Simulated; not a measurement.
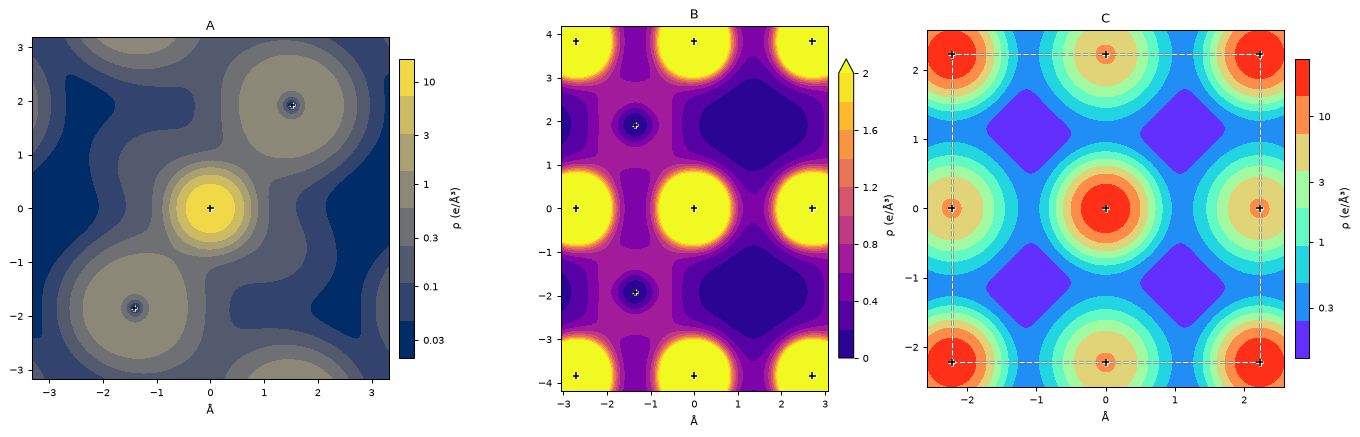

The valence pseudo-density of 3 systems, each on a plane through atoms (crosses mark nuclei in the plane).

Theory: Kohn-Sham DFT of a periodic cell, PBE, built-in PAW.

System 1: PIr$_{2}$, the (110) plane of the conventional cell. Space group Fm-3m; computed pressure about 31 GPa in this cell.

```
Ir P
1.0
     5.42201    0.00000    0.00000
     0.00000    5.42201    0.00000
     0.00000    0.00000    5.42201
Ir P
8 4
Direct
  0.75000 0.25000 0.25000
  0.25000 0.75000 0.25000
  0.25000 0.25000 0.75000
  0.75000 0.75000 0.75000
  0.25000 0.25000 0.25000
  0.75000 0.75000 0.25000
  0.75000 0.25000 0.75000
  0.25000 0.75000 0.75000
  0.00000 0.00000 0.00000
  0.50000 0.50000 0.00000
  0.50000 0.00000 0.50000
  0.00000 0.50000 0.50000
```

System 2: MnO, the (100) plane of the conventional cell. Space group Fm-3m; a cell that goes back to a database of computed crystals (as listed there, or changed since), not necessarily the ambient phase; spin-polarised.

```cif
data_structure
_symmetry_space_group_name_H-M 'P 1'
_symmetry_Int_Tables_number 1
_cell_length_a 4.4478
_cell_length_b 4.4478
_cell_length_c 4.4478
_cell_angle_alpha 90.000
_cell_angle_beta 90.000
_cell_angle_gamma 90.000
_cell_volume 87.99
loop_
_atom_site_label
_atom_site_type_symbol
_atom_site_fract_x
_atom_site_fract_y
_atom_site_fract_z
_atom_site_occupancy
Mn1 Mn 0.00000 0.00000 0.00000 1
Mn2 Mn 0.50000 0.50000 0.00000 1
Mn3 Mn 0.50000 0.00000 0.50000 1
Mn4 Mn 0.00000 0.50000 0.50000 1
O1 O 0.50000 0.00000 0.00000 1
O2 O 0.00000 0.50000 0.00000 1
O3 O 0.00000 0.00000 0.50000 1
O4 O 0.50000 0.50000 0.50000 1
```

System 3: VS$_{2}$, the (110) plane of the conventional cell. Space group P1; a structure from a database of computed crystals, not necessarily the ambient phase; changed on purpose from its base cell (atoms moved at random by about 0.05 A); not relaxed (largest force 0.9 eV/Å); computed pressure about −4 GPa in this cell; spin-polarised.

**Which map belongs to which system?**

Panel A is system 3, VS$_{2}$: the plane holds V and S. V–S (2.33 Å): the density is about 0.55 e/Å³ at the midpoint. Panel B is system 1, PIr$_{2}$: the plane holds Ir and P. P–Ir (2.35 Å): ρ at the midpoint is about 0.74 e/Å³. Panel C is system 2, MnO: the plane holds Mn and O. Mn–O (2.22 Å): ρ at the midpoint is about 0.36 e/Å³.

Cost: 3 timed runs behind this (PBE single point; inputs of 2 to 3 atoms) took 2.5 s to 1.8 min of wall time each, on 1 to 2 threads of Arm Neoverse V1 or Intel Xeon at 2.3 GHz. Launch command of the longest: `dft run input.yaml --threads 1 --pin off --max-ram 3584MiB --backend cpu --events-out ev --progress --plain --runs-dir out`. The hosts were shared with other jobs. The program was a development build.
